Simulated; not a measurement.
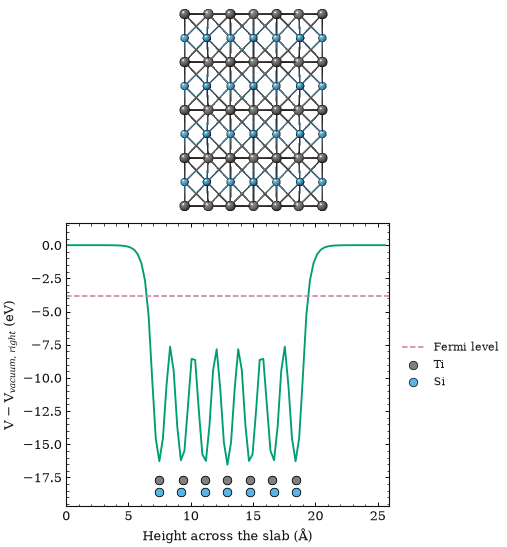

Write a caption with the findings.

Plane-averaged electrostatic potential energy of an electron across the slab; circles at the bottom mark the heights of the atoms (positions after relaxation). The structure is drawn too. System: a (100) slab cut from TiSi (Cmmm), ended by TiSi planes, 28 atoms in the cell. Level of theory: DFT PBE, scalar-relativistic, plane waves, PAW, no spin polarisation, 8×5×1 k mesh, Gaussian smearing of 0.1 eV.

The work function is 3.86 eV, the same on both faces. The two vacuum levels agree, so the slab has no net dipole along its normal. The outermost atoms are 11.0 Å apart, which leaves 14.9 Å of vacuum in a cell 25.9 Å high.

Cost: the PBE relaxation behind this (28 atoms in its input) took 6.1 min of wall time on 4 threads of Arm Neoverse V2, with a peak memory of 3 GiB. The host was shared with other jobs. The program was a development build.
